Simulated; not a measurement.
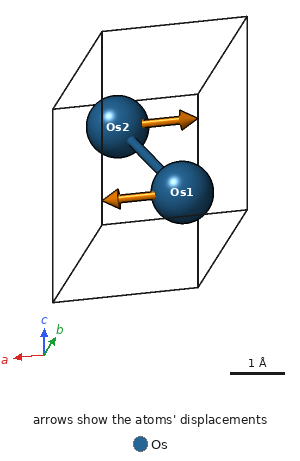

The lowest optical mode of crystalline Os, space group P6₃/mmc (No. 194), at the zone centre. The orange arrows are the displacements of the atoms (eigenvector over the root of the mass), of arbitrary overall length and sign. A ball-and-stick model of the cell of the calculation, seen from a free direction.

Theory: DFT PBE, scalar-relativistic, plane waves, PAW. Set-up: plane-wave cutoff 420 eV; k-point mesh 18 × 18 × 10; occupations fermi dirac; smearing width 0.15 eV; no spin polarisation.

The frequencies depend somewhat on the k-mesh and the smearing.

> Is the structure stable against all modes at this point?

Yes: this softest mode has a real frequency, and so have all others here. That speaks for this wave vector alone: the rest of the zone wasn't checked in this run. This is the E₂g mode (doubly degenerate; one member of the set is drawn) at 20.1 meV, the lowest optical level, Raman-active by symmetry. All motion is along a; atoms of one kind move against one another, with no net shift of their sublattice.

Run time: the PBE phonon run behind this took 78 s of wall time on one thread of Intel Xeon Platinum 8375C (Ice Lake), with a peak memory of 1.2 GiB. Launch command: `dft run input.yaml --threads 1 --pin off --max-ram 3072MiB --backend cpu --events-out ev --progress --plain --runs-dir out`. The host was shared, and the program was a development build.
